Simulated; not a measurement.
System: SiS₂, space group I-42d (No. 122).

The given structure:
```yaml
crystal:
  lattice:
    - [-2.77961, 2.77961, 4.33698]
    - [2.77961, -2.77961, 4.33698]
    - [2.77961, 2.77961, -4.33698]
  atoms:
    - { symbol: S, position: [0.65799, 0.62500, 0.53299] }
    - { symbol: S, position: [0.37500, 0.90799, 0.03299] }
    - { symbol: S, position: [0.87500, 0.34201, 0.96701] }
    - { symbol: S, position: [0.09201, 0.12500, 0.46701] }
    - { symbol: Si, position: [0.00000, 0.00000, 0.00000] }
    - { symbol: Si, position: [0.75000, 0.25000, 0.50000] }
```

Method: Born effective charges by linear response at the zone centre, in units of the proton charge, Cartesian axes of the given cell; plane-wave DFT, no spin polarisation. Level: PBE.

k mesh 6×6×6; occupations fixed; potentials built-in PAW; wave cutoff 420 eV; density cutoff 1680 eV; program settings xc grid level 2, xc grid task dfpt_response.

Predict the mean Born effective charge of each atom. The cases: S 1; S 2; S 3; S 4; Si 1; Si 2.

Si 1 and Si 2 share the largest size, 2.99 e, and the charges add up to 0.00 e. S 1, S 2, S 3 and S 4 are equally anisotropic; for S 1: its diagonal components run from −1.95 to −1.03 e.

```
atom  mean Born effective charge (e)  Born charge xx (e)  Born charge zz (e)
 S 1                           -1.50              -1.950              -1.514
 S 2                           -1.50              -1.028              -1.514
 S 3                           -1.50              -1.028              -1.514
 S 4                           -1.50              -1.950              -1.514
Si 1                            2.99               2.978               3.028
Si 2                            2.99               2.978               3.028
```

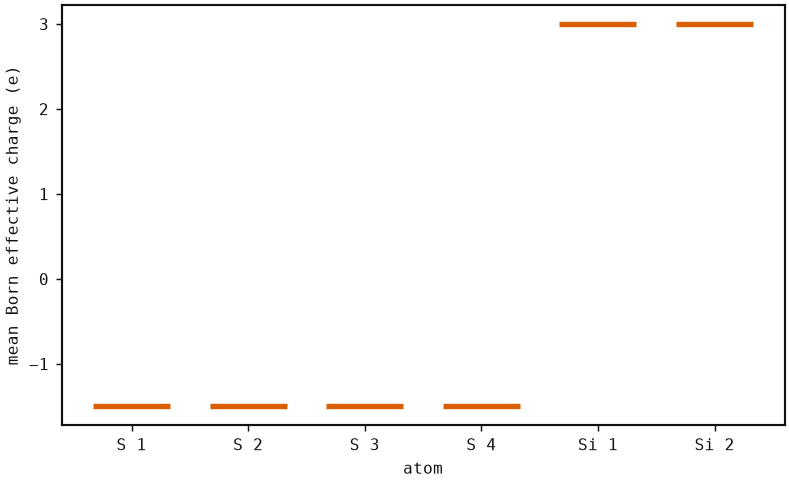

Timing: a run of the PBE phonon calculation behind this took 3.3 min on one thread of Intel Xeon at 2.3 GHz, with a peak memory of 1.6 GiB. Launch command: `dft run input.yaml --threads 1 --pin off --max-ram 3584MiB --backend cpu --events-out ev --progress --plain --runs-dir out`. The host was shared, so the time is rough. The program was a development build.
